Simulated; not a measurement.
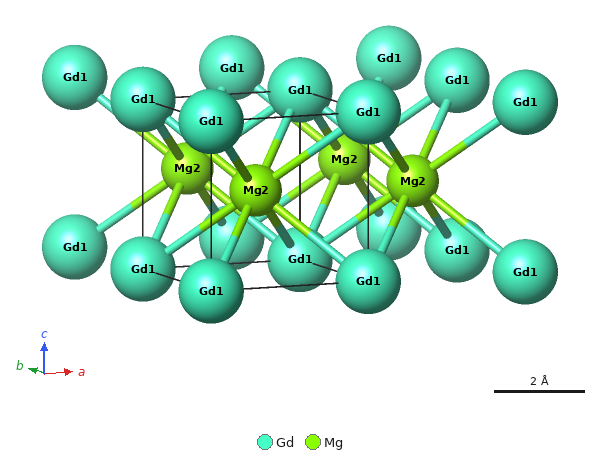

Fig. 1: The structure (ball-and-stick view of the cell of the calculation, repeated 2 × 2 × 1, seen slightly off an axis; atoms are numbered from 1 in the order of the input). An atom can appear more than once, as a periodic image.

## Run report: GdMg, band-structure calculation

- system: GdMg (Pm-3m, 2 atoms in the cell)
- method: DFT, PBEsol, PAW with the program's default frozen-core files, scalar-relativistic, spin-polarised

The structure derives from an entry of the Crystallography Open Database. It belongs to a series of runs on one base structure; here: exchange couplings and spin waves by the force theorem, PAW files. Figures and captions count atoms from 1; the log counts them from 0 in places.

## Output
```
settings of this run that can trade accuracy for cost: output.eigenvalues: false. Do not mix this run's numbers with those of runs without the same settings; the input reference describes each key
Engine: dft, aarch64-unknown-linux-gnu
Pseudopotentials: kind: paw
Pseudopotential: Gd, paw, valence charge 18, recommended cutoff 420 eV (normal), Gd.paw
Pseudopotential: Mg, paw, valence charge 10, recommended cutoff 420 eV (normal), Mg.paw
Functional definition: PBEsol
  exchange = pbesol_x
  correlation = pbesol_c
Crystal: 2 atoms, lattice volume = 55.918 Å³
Basis set: ecut = 420 eV, 1045 PW (Γ)
Bands: 22, of which v1, the nominal top of the filled ones, is band 14 counted from 1 (13 counted from 0)
Symmetry: 48 space group operations
Space group: Pm-3m (ITA 221), of the structure as read, at distance tolerance 3.8e-5 Å
Magnetic group: BNS 221.92 (UNI 1594), of the structure as read, at distance tolerance 3.8e-5 Å
k-points: 56 of 1000
Non-local potential: Gd, projectors of the file, l = 0: 3, l = 1: 2, l = 2: 2, l = 3: 3
Non-local potential: Mg, projectors of the file, l = 0: 3, l = 1: 2, l = 2: 1
PAW form: soft (Blöchl's): semilocal exchange-correlation on the pseudo side does not see the compensation charge
PAW frozen core: Gd, regenerated for the run's functional, and the local potential with it (the file was generated under x = pbe(κ = 0.804, μ = 0.2195149727645171), c = pbe(β = 0.06672455060314922))
PAW frozen core: Mg, regenerated for the run's functional, and the local potential with it (the file was generated under x = pbe(κ = 0.804, μ = 0.2195149727645171), c = pbe(β = 0.06672455060314922))
PAW one-centre angular grid: Gd, 590 points (default); XC on 64 Gauss nodes
PAW one-centre angular grid: Mg, 110 points (default); XC on 64 Gauss nodes
Initial density: superposition of atomic densities (chi_scale 0.1, normalization cell)
Starting moments: Σ|m| = 7.2 μB on 1 of 2 sites
Initial wavefunctions: pseudopotential atomic-orbital guess
Functional: x = pbesol(κ = 0.804, μ = 0.12345679012345678), c = pbesol(β = 0.046)
iter 1 solved again at ethr=6.46e-4 eV; its pass at ethr=3.10e-3 eV (dr2=1.81e-1 eV) is discarded
SCF iter   1: F=—  HF=-11140.028741 eV  |F-HF|=—  |Δ(HF+E_count)|=         —  Δρ=2.01e-2 (↑9.03e-3 ↓2.01e-2)  dr2=1.81e-1  dr2_m=8.60e-2  M=7.285 μB ∫|m|=7.285 μB  β_m=0.30  ethr=6.46e-4  ⟨swp⟩=1.0  Hψ=13772  notcnv=0
Mixer restart at iter 1: flushing history
preconditioner: auto → Kerker (q_TF=auto, 2.431 Å⁻¹)  [metal: Δε(μ)=0.004 eV  Ē_g=5.119 eV  σ=0.050 eV  W_gap=0.02  n_scr=18 (ndim 8)  ℏωp=17.2 eV  f_vac=0.000  D(μ)=4.31/eV (n_scr^D=56)]
spin=Collinear: Kerker preconditioning applied to the charge; magnetization (m = ρ↑ − ρ↓) channel mixes plain (no charge-response kernel on spin).
SCF iter   2: F=—  HF=-11140.070787 eV  |F-HF|=—  |Δ(HF+E_count)|=   4.20e-2  Δρ=1.74e-2 (↑7.19e-3 ↓1.74e-2)  dr2=1.45e-1  dr2_m=6.05e-2  M=7.323 μB ∫|m|=7.323 μB  β_m=0.42  ethr=6.45e-4  ⟨swp⟩=1.6  Hψ=2609  notcnv=0  defer=1
SCF iter   3: F=—  HF=-11140.184233 eV  |F-HF|=—  |Δ(HF+E_count)|=   1.13e-1  Δρ=6.73e-3 (↑3.45e-3 ↓6.73e-3)  dr2=2.27e-2  dr2_m=1.06e-2  M=7.466 μB ∫|m|=7.466 μB  β_m=0.61  ethr=5.17e-4  ⟨swp⟩=2.6  Hψ=4799  notcnv=0
SCF iter   4: F=—  HF=-11140.202468 eV  |F-HF|=—  |Δ(HF+E_count)|=   1.82e-2  Δρ=1.77e-3 (↑1.05e-3 ↓1.77e-3)  dr2=3.35e-3  dr2_m=4.58e-4  M=7.578 μB ∫|m|=7.579 μB  β_m=0.64  ethr=8.12e-5  ⟨swp⟩=2.6  Hψ=5373  notcnv=0
SCF iter   5: F=—  HF=-11140.204059 eV  |F-HF|=—  |Δ(HF+E_count)|=   1.59e-3  Δρ=5.99e-4 (↑4.67e-4 ↓5.99e-4)  dr2=2.82e-4  dr2_m=7.74e-5  M=7.589 μB ∫|m|=7.589 μB  β_m=0.81  ethr=1.20e-5  ⟨swp⟩=2.0  Hψ=4571  notcnv=0
SCF iter   6: F=—  HF=-11140.204318 eV  |F-HF|=—  |Δ(HF+E_count)|=   2.59e-4  Δρ=1.81e-4 (↑1.81e-4 ↓1.28e-4)  dr2=4.10e-5  dr2_m=2.85e-6  M=7.601 μB ∫|m|=7.601 μB  β_m=0.90  ethr=1.01e-6  ⟨swp⟩=2.0  Hψ=4036  notcnv=0
SCF iter   7: F=—  HF=-11140.204324 eV  |F-HF|=—  |Δ(HF+E_count)|=   6.03e-6  Δρ=5.23e-5 (↑3.74e-5 ↓5.23e-5)  dr2=3.84e-6  dr2_m=2.41e-7  M=7.603 μB ∫|m|=7.603 μB  β_m=0.95  ethr=1.46e-7  ⟨swp⟩=2.4  Hψ=3561  notcnv=0
SCF iter   8: F=—  HF=-11140.204327 eV  |F-HF|=—  |Δ(HF+E_count)|=   3.42e-6  Δρ=1.75e-5 (↑1.21e-5 ↓1.75e-5)  dr2=4.29e-7  dr2_m=1.68e-8  M=7.605 μB ∫|m|=7.605 μB  β_m=0.97  ethr=1.37e-8  ⟨swp⟩=2.0  Hψ=4055  notcnv=0
SCF iter   9: F=—  HF=-11140.204327 eV  |F-HF|=—  |Δ(HF+E_count)|=   2.70e-8  Δρ=5.95e-6 (↑4.72e-6 ↓5.95e-6)  dr2=5.58e-8  dr2_m=2.96e-9  M=7.605 μB ∫|m|=7.605 μB  β_m=0.98  ethr=1.53e-9  ⟨swp⟩=2.0  Hψ=4100  notcnv=0
SCF iter  10: F=-11140.204327 eV  HF=-11140.204327 eV  |F-HF|=2.01e-9  |Δ(HF+E_count)|=   4.02e-8  Δρ=2.05e-6 (↑1.16e-6 ↓2.05e-6)  dr2=2.68e-9  dr2_m=8.88e-10  M=7.605 μB ∫|m|=7.605 μB  ethr=1.99e-10  ⟨swp⟩=1.2  Hψ=7183  notcnv=0
SCF 1 converged in 10 iterations: F = -11140.204327 eV  dr2 = 2.68e-9
  greatest PAW one-centre occupation: 1.000 electrons in one spin orbital (limit 2), on the Mg atom at site 1 (counted from 0), in its partial waves of l = 0
```

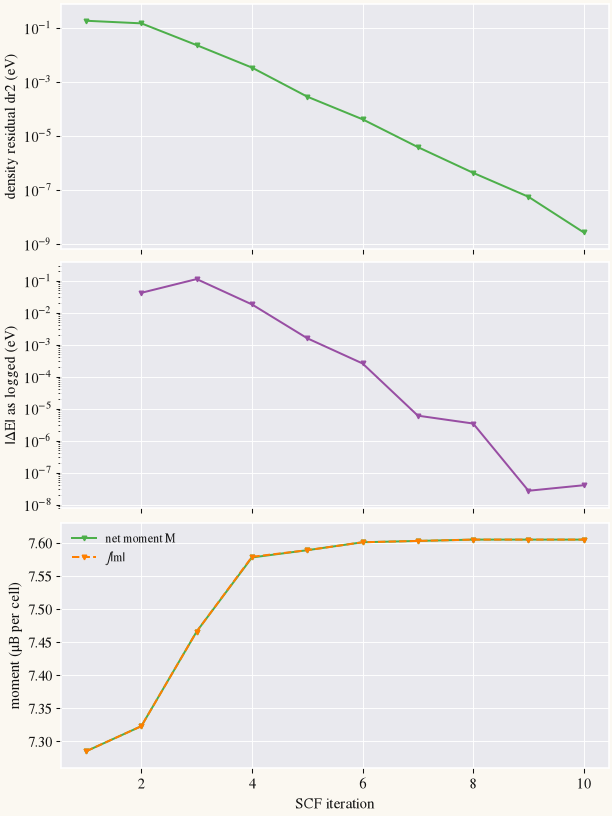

Fig. 2: Convergence of the self-consistent field: density residual dr2, size of the energy change and magnetic moment against the SCF iteration. The residual falls at every step. The net moment goes from 7.3 to 7.6 μB per cell.

```
the search or the solves at the SCF's close seem to have found levels that the self-consistency loop had missed (the run counts 1). By its estimate they hold under 1e-12 electrons; where the run keeps them, the occupations were computed again with them
NSCF: frozen V_eff on 57 k-points
NSCF: frozen V_eff on 56 k-points
Exchange couplings: 0 of 2 parts done
Exchange couplings: 1 of 2 parts done
Exchange couplings: 0 of 3 parts done
Exchange couplings: 1 of 3 parts done
Exchange couplings: 2 of 3 parts done
SCF converged after 10 iterations
Magnetization: 7.6048 μB (17.8024 up, 10.1976 down)
Absolute magnetization: 7.6059 μB (∫|ρ↑−ρ↓|, with the PAW one-centre terms)
Spin contamination: 0.0159 ħ² per cell (⟨S²⟩ above its minimum at these occupations)
Per-site moments (μB) at R_I (Å): [(7.19935662016821, 1.3660684719295735), (0.04705433373252251, 1.3660684719295735)]
Free energy (F): -11140.204327 eV
Harris-Foulkes:  -11140.204327 eV  (|F-HF|=2.01e-9)
Internal energy: -11140.184140 eV  (E = F + TS)
E sigma→0 (E₀):  -11140.194234 eV
Entropy (-TS):   -0.020187 eV (-10.094 meV/atom)
Fermi energy:    9.337478 eV
--- Per-component energies (eV) ---
  E_band       = -398.109176
  E_kinetic    = 476.234380
  E_local      = -3779.089494  (includes V_loc(G=0)·N_el)
  E_nonlocal   = 390.620433
  E_hartree    = 1467.476646
  E_xc         = -258.537699
  E_vxc        = -287.270914  (∫ρ·V_xc dr)
  E_paw        = -6629.016556  (= ΣΔE_a)
  E_vpaw       = -133.559412  (= ΣTr[D̂ρ^β])
  E_aug_tail   = -0.000001  (compensation charges beyond the density's cutoff)
  E_ewald      = -2808.591882
  E_core_change = 0.720033  (= ΣΔE_core)
  E_smearing   = -0.020187  (= −TS)
  E_closure    = 0.000000  (closes the sum)
  Σ components = -11140.204327   (vs F -11140.204327, Δ=0.00e0)
--- Band table (eV; the first three rows and the last of 112) ---
  k-point 0 ↑: bands = ["-65.6581", "-35.9044", "-32.6014", "-32.6014", "-32.6014", "-13.2324", "-13.2324", "-13.2324", "3.5350", "4.6384", "4.6384", "4.6384", "4.6473", "4.6473", "4.6473", "4.6561", "8.6008", "8.6008", "12.6954", "12.6954", "12.6954", "14.0151"]
  k-point 1 ↑: bands = ["-65.6581", "-35.9035", "-32.6015", "-32.6014", "-32.6014", "-13.2545", "-13.2305", "-13.2305", "3.6680", "4.6329", "4.6399", "4.6399", "4.6448", "4.6494", "4.6494", "4.6551", "8.6200", "8.6595", "12.2569", "12.2569", "12.7232", "13.5970"]
  k-point 2 ↑: bands = ["-65.6581", "-35.9011", "-32.6019", "-32.6013", "-32.6013", "-13.3120", "-13.2257", "-13.2257", "4.0528", "4.6200", "4.6385", "4.6420", "4.6420", "4.6524", "4.6568", "4.6568", "8.5433", "8.8226", "11.5869", "11.5869", "12.7979", "13.0307"]
  k-point 55 ↓: bands = ["-65.6561", "-32.7329", "-32.6004", "-32.6004", "-32.6004", "-11.0675", "-11.0675", "-11.0675", "8.2895", "8.2895", "8.2895", "9.4140", "9.8063", "9.8063", "9.8063", "9.8539", "9.8539", "9.8539", "11.6769", "13.6984", "13.6984", "13.6984"]
settings of this run that can trade accuracy for cost: output.eigenvalues: false. Do not mix this run's numbers with those of runs without the same settings; the input reference describes each key
```

## File rho_z.tsv
```
# z_ang	rho[e/angstrom^3]	rho_spin[e/angstrom^3]
# format = dft-planar-average/11
# lattice	3.824000000	0.000000000	0.000000000
# lattice	0.000000000	3.824000000	0.000000000
# lattice	0.000000000	0.000000000	3.824000000
# sites	2
# site	64	0.000000000	0.000000000	0.000000000
# site	12	1.912000000	1.912000000	1.912000000
0.000000	1.091147e0	6.415042e-1
0.141630	1.033269e0	5.779871e-1
0.283259	8.757773e-1	4.212814e-1
0.424889	6.650369e-1	2.473005e-1
0.566519	4.607342e-1	1.191532e-1
0.708148	3.050615e-1	5.219192e-2
0.849778	2.066504e-1	2.585440e-2
0.991407	1.528787e-1	1.632334e-2
1.133037	1.293405e-1	1.208253e-2
1.274667	1.365268e-1	9.917299e-3
1.416296	2.125169e-1	8.832417e-3
1.557926	4.104065e-1	8.298854e-3
1.699556	7.003353e-1	8.057033e-3
1.841185	9.257591e-1	7.971579e-3
1.982815	9.257591e-1	7.971579e-3
2.124444	7.003353e-1	8.057033e-3
2.266074	4.104065e-1	8.298854e-3
2.407704	2.125169e-1	8.832417e-3
2.549333	1.365268e-1	9.917299e-3
2.690963	1.293405e-1	1.208253e-2
2.832593	1.528787e-1	1.632334e-2
2.974222	2.066504e-1	2.585440e-2
3.115852	3.050615e-1	5.219192e-2
3.257481	4.607342e-1	1.191532e-1
3.399111	6.650369e-1	2.473005e-1
3.540741	8.757773e-1	4.212814e-1
3.682370	1.033269e0	5.779871e-1
```

## File v_z.tsv
```
# z_ang	v_es[eV]	v_tot_up[eV]	v_tot_dn[eV]
# format = dft-planar-average/11
# xc	pbesol
# density_cutoff_ev	1680
# datasets	Gd=:simpson_from_first_knot:soft:shift=-928461	Mg=:simpson_from_first_knot:soft:shift=-930636
# lattice	3.824000000	0.000000000	0.000000000
# lattice	0.000000000	3.824000000	0.000000000
# lattice	0.000000000	0.000000000	3.824000000
# sites	2
# site	64	0.000000000	0.000000000	0.000000000
# site	12	1.912000000	1.912000000	1.912000000
0.000000	9.339049e-2	-1.166251e1	-1.089920e1
0.141630	3.216447e-1	-1.133633e1	-1.059213e1
0.283259	9.761167e-1	-1.038737e1	-9.696055e0
0.424889	1.991222e0	-8.900311e0	-8.285144e0
0.566519	3.287587e0	-7.013112e0	-6.483751e0
0.708148	4.751195e0	-4.922626e0	-4.479758e0
0.849778	6.159025e0	-2.939156e0	-2.579115e0
0.991407	7.215515e0	-1.388721e0	-1.100327e0
1.133037	7.686307e0	-6.092708e-1	-3.638463e-1
1.274667	7.483760e0	-7.886578e-1	-5.510931e-1
1.416296	6.664867e0	-1.771767e0	-1.515525e0
1.557926	5.457371e0	-3.180873e0	-2.906916e0
1.699556	4.283348e0	-4.492564e0	-4.226374e0
1.841185	3.570914e0	-5.279274e0	-5.021888e0
1.982815	3.570914e0	-5.279274e0	-5.021888e0
2.124444	4.283348e0	-4.492564e0	-4.226374e0
2.266074	5.457371e0	-3.180873e0	-2.906916e0
2.407704	6.664867e0	-1.771767e0	-1.515525e0
2.549333	7.483760e0	-7.886578e-1	-5.510931e-1
2.690963	7.686307e0	-6.092708e-1	-3.638463e-1
2.832593	7.215515e0	-1.388721e0	-1.100327e0
2.974222	6.159025e0	-2.939156e0	-2.579115e0
3.115852	4.751195e0	-4.922626e0	-4.479758e0
3.257481	3.287587e0	-7.013112e0	-6.483751e0
3.399111	1.991222e0	-8.900311e0	-8.285144e0
3.540741	9.761167e-1	-1.038737e1	-9.696055e0
3.682370	3.216447e-1	-1.133633e1	-1.059213e1
```

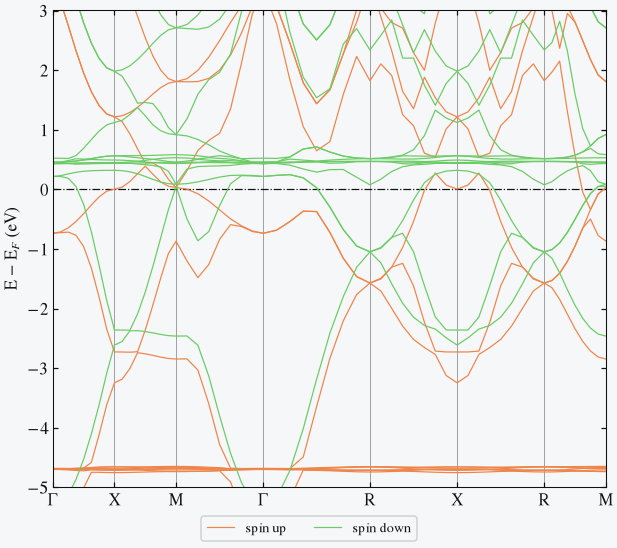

Fig. 3: Band structure along Γ–X–M–Γ–R–X–R–M, with energies from the Fermi level. Bands cross the Fermi level: a metal at this level of theory.

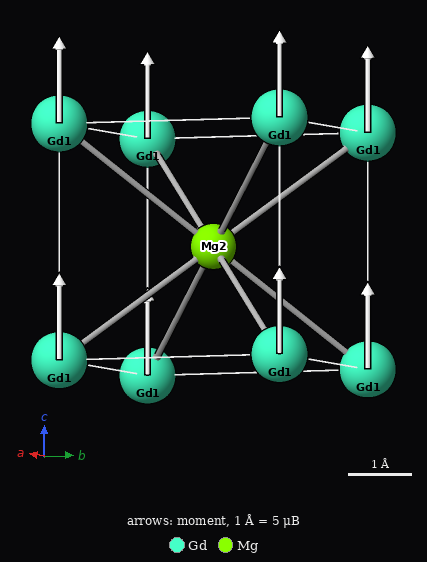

Fig. 4: Magnetic moments of the sites as white arrows (ball-and-stick view of the cell of the calculation, seen at an oblique angle; atoms are numbered from 1 in the order of the input); small moments hardly show. The run is collinear, so the axis drawn is arbitrary. Site moments: Gd1 (7.20 μB). They are counted near the atoms and needn't add up to the moment of the cell.

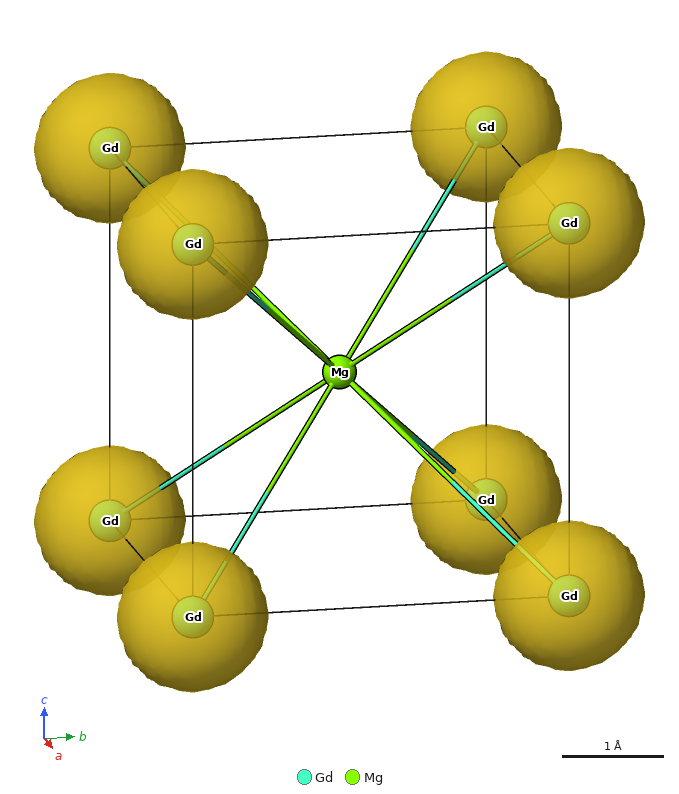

Fig. 5: Isosurface of the spin density at +0.8 e/Å³ (yellow), seen slightly off an axis. Sticks mark near contacts. The outline is the cell set on symmetry axes. The cell of the calculation (2 atoms) carries 7.6 μB net. The fields are those of the smooth PAW valence density.

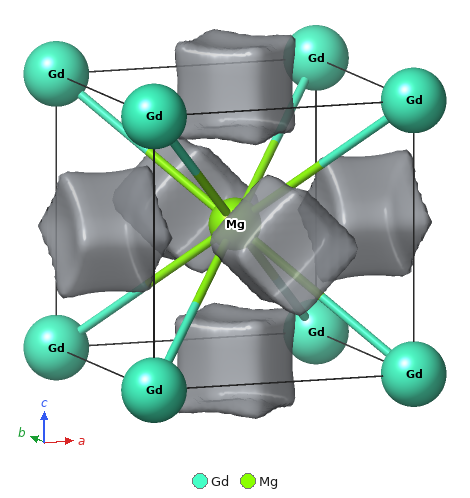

Fig. 6: Isosurface of the ELF at 0.55 (grey), seen slightly off an axis. Only the valence region is drawn (cores and ρ < 0.01 e/Å³ removed). Sticks mark near contacts. The outline is the cell set on symmetry axes. Along the contacts the grid gives the following. Gd–Mg (3.31 Å): the ELF is about 0.20 at the midpoint (no shared electron pair).

The run was set up as follows.

## Input
```yaml
crystal:
  lattice:
    - [3.824, 0.0, 0.0]
    - [0.0, 3.824, 0.0]
    - [0.0, 0.0, 3.824]
  atoms:
    - { symbol: Gd, position: [0.0, 0.0, 0.0], spin: 7.2 }
    - { symbol: Mg, position: [0.5, 0.5, 0.5] }
magnetization:
  spin_polarized: true
kpoints:
  mp_grid: { grid: [10, 10, 10] }
  band_path:
    path:
      - [0.0, 0.0, 0.0]
      - [0.0, 0.5, 0.0]
      - [0.5, 0.5, 0.0]
      - [0.0, 0.0, 0.0]
      - [0.5, 0.5, 0.5]
      - [0.0, 0.5, 0.0]
      - [0.5, 0.5, 0.5]
      - [0.5, 0.5, 0.0]
    npoints: 8
scf:
  occupations: { method: fermi_dirac, width: 0.05 }
hamiltonian:
  xc: pbesol
  pseudopotentials: { kind: paw }
output:
  eigenvalues: false
  eigenstates:
    nscf_kmesh: { grid: [10, 10, 10] }
    top_band: c35
    exchange_couplings: { magnetic: [{ species: Gd }] }
  write_density: true
  write_potential: true
  elf: true
  volumetric_format: npy
```

Command:
```bash
dft run input.yaml --threads 2 --pin off --max-ram 5120MiB --backend cpu --events-out ev --progress --plain --runs-dir out
```

## Summary

- outcome: converged
- space group (tolerance 0.01 Å): Pm-3m (221)
- electrons treated: 28
- free energy: −11140.2043 eV
- Fermi energy: 9.337 eV
- net moment of the cell: 7.60 μB
- integrated absolute moment: 7.61 μB
- electronic character: metal
- hardware: 2 threads of Arm Neoverse V1, 24 GiB of memory available, shared host
- wall time: 1.8 min (CPU time 3.5 min)
- peak memory: 1.4 GiB
